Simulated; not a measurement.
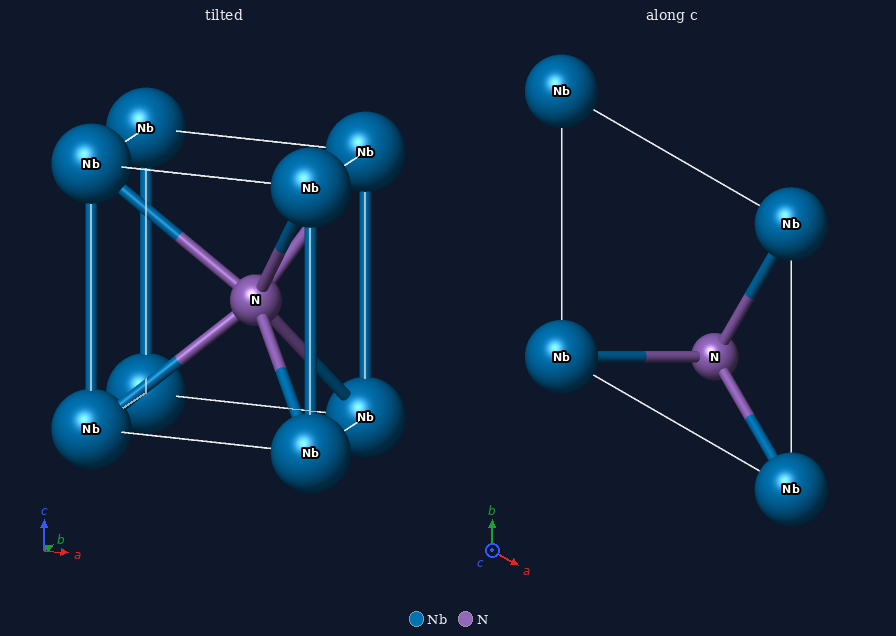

Drawn in the ball-and-stick manner and seen slightly off an axis and along the c axis. The conventional unit cell is drawn as a box.

NbN, space group P-6m2 (No. 187), a = 3.05 Å, b = 3.05 Å, c = 2.81 Å, α = 90.00°, β = 90.00°, γ = 120.00°.

Results below were computed with DFT PBEsol, scalar-relativistic, plane waves, PAW; the settings were plane waves up to 420 eV, k-grid 18×18×16, Gaussian smearing of 0.1 eV, no spin polarisation.

### Classify it as metallic or gapped, with the value.

No gap: in this calculation bands cross the Fermi level.

### What is the pressure at this volume?

The computed pressure is -17.1 GPa (stretched: it would shrink). The stress isn't hydrostatic: its largest component is 26.4 GPa in size.

The model was built from a structure as deposited in the Crystallography Open Database. The cell was then strained or its atoms displaced on purpose. It went into a calculation with the program.

At this level of theory the cell isn't at rest (stretched, at -17 GPa), so its distances can differ from those at equilibrium, the more so the softer the solid.

The PBEsol single point behind this (2 atoms in its input) took 12 s (wall time) on one thread (processor not recorded). The command was `dft run input.yaml --threads 1 --pin off --max-ram 1331MiB --backend cpu --events-out ev --progress --plain --runs-dir out`. The program was a development build.
